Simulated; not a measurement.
System: a (110) slab cut from Sn (Fd-3m), 12 atoms in the cell. Starting structure of the relaxation:

```
Sn
1.0
     9.29642    0.00000    0.00000
     0.00000    6.57356    0.00000
     0.00000    0.00000   20.64821
Sn
12
Direct
  0.25000 0.00000 0.38744
  0.75000 0.00000 0.38744
  0.50000 0.25000 0.38744
  0.00000 0.25000 0.38744
  0.50000 0.50000 0.50000
  0.00000 0.50000 0.50000
  0.75000 0.75000 0.50000
  0.25000 0.75000 0.50000
  0.75000 0.00000 0.61256
  0.25000 0.00000 0.61256
  0.00000 0.25000 0.61256
  0.50000 0.25000 0.61256
```

Level of theory: DFT PBE+D3(BJ), scalar-relativistic, plane waves, PAW, no spin polarisation, 2×3×1 k mesh, 420 eV cutoff.

What does the potential across the slab give for the work function?

The work function is 4.22 eV on the top face and 4.23 eV on the bottom face. The two vacuum levels nearly agree, so the slab has next to no dipole along its normal. The outermost atoms are 4.7 Å apart, which leaves 16.0 Å of vacuum in a cell 20.6 Å high.

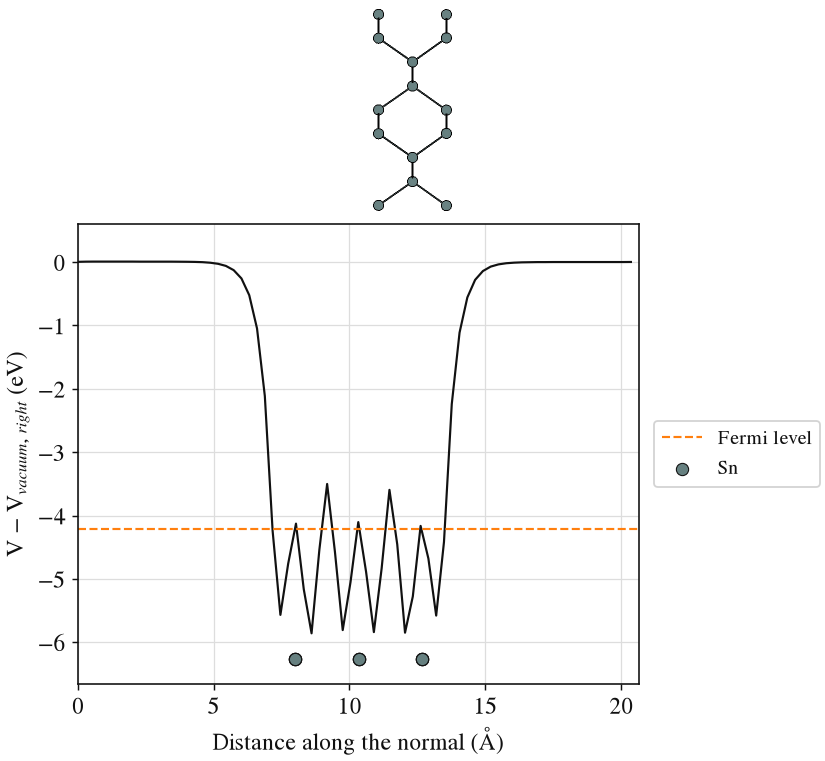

Plane-averaged electrostatic potential energy of an electron across the slab; circles at the bottom mark the heights of the atoms (positions after relaxation). The structure is drawn too.

A run of the PBE+D3(BJ) relaxation behind this (12 atoms in its input) took 53 s (wall time) on 4 threads of Intel Xeon Platinum 8259CL (Skylake/Cascade Lake), with a peak memory of 2.2 GiB. The command was `dft run input.yaml --threads 4 --pin off --max-ram 10240MiB --backend cpu --events-out ev --progress --plain --runs-dir out`. The host was shared, and the program was a development build.
